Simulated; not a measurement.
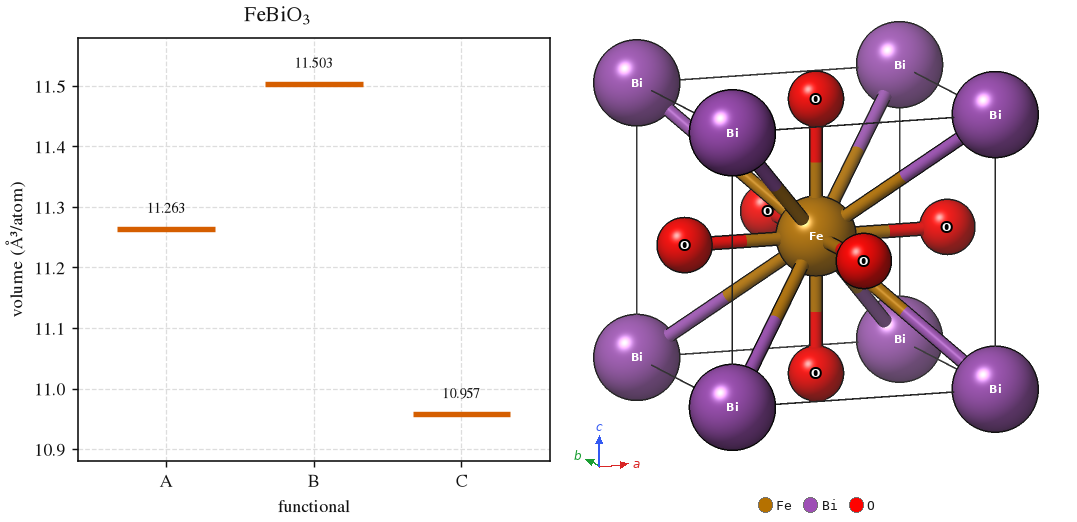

The picture above shows the volume by functional for FeBiO₃, space group Pm-3m (No. 221). The labels are replaced by letters. In alphabetical order the cases are: PBE; PBE+D3(BJ); PBEsol. The conventional cell is drawn beside the plot.

The cell holds 5 atoms.

Computed with an electronic-structure code: volume and cell lengths of one structure relaxed by several density functionals; plane waves with PAW datasets, Γ-centred k mesh. All runs: collinear spin, no spin-orbit coupling. The state reached is ferromagnetic.

occupations Gaussian; smearing width 0.1 eV.

The space group named is that of the starting cell.

Which letter stands for which functional?

A: PBE+D3(BJ) (11.3 Å³/atom); B: PBE (11.5 Å³/atom); C: PBEsol (11.0 Å³/atom).

Caveats: another magnetic order may lie lower.

Time and hardware: 3 of the runs behind this (inputs of 5 atoms) took 70 s to 4.7 min of wall time each, on 1 to 2 threads of AMD EPYC 7R43 (Zen 3) or Intel Xeon Platinum 8488C (Sapphire Rapids). The hosts were shared with other jobs. The program was a development build.
